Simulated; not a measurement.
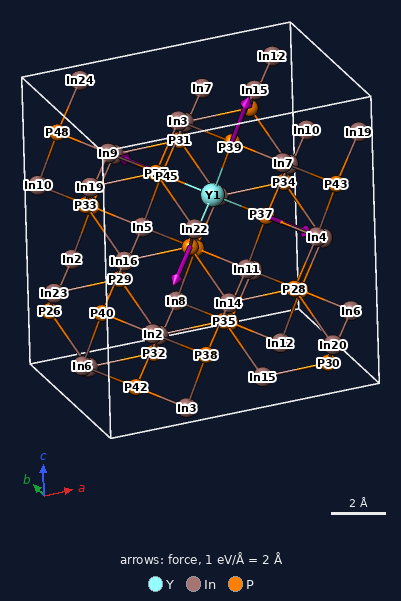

Starting geometry of a defect cell of composition YIn$_{23}$P$_{24}$ with the computed forces as purple arrows. Style: ball-and-stick. Shown: the cell of the calculation, slightly off an axis.

Case: Y on a In site (b), charge +0, atoms relaxed at the host's cell.

Level of theory: DFT PBE, scalar-relativistic, plane waves, PAW. (plane-wave cutoff 420 eV; k-point mesh 2 × 2 × 2; occupations gaussian; smearing width 0.01 eV; mesh shifted by (0.5, 0.5, 0.5); no spin polarisation; atoms relaxed in a fixed cell; force threshold 0.025 eV/Å; at most 45 steps)

**Is this structure relaxed? If not, where do the atoms go?**

It isn't relaxed: the largest force vector, on P atoms, is 1.13 eV/Å. The final displacements follow the starting forces only in part (cosine between the two patterns 0.84). The largest moves, 0.12 Å, are those of P atoms. By element the largest moves are P 0.12 Å, In 0.04 Å, Y 0.04 Å. The lattice vectors keep their values. Near-neighbour distances that change, for instance: P–Y 2.578 → 2.690 Å, In–P 2.587 → 2.570 Å, In–P 2.578 → 2.592 Å. Bond angles that change, for instance: Y–P–In 109.6° → 106.9°, In–P–In 109.6° → 111.7°. Over 3 accepted moves (4 points after the start) the energy falls by 0.250 eV per cell of the calculation. Largest force component: 1.1 eV/Å at the start, 0.011 eV/Å at the end. 1 step only repeated the SCF at the same geometry.

Run time: a run of the PBE relaxation behind this (48 atoms in its input) took 3.7 min of wall time on 4 threads of Arm Neoverse V1, with a peak memory of 3.2 GiB. The command was `dft run input.yaml --threads 4 --pin off --max-ram 6144MiB --backend cpu --events-out ev --progress --plain --runs-dir out`. The machine was shared, and the program was a development build.
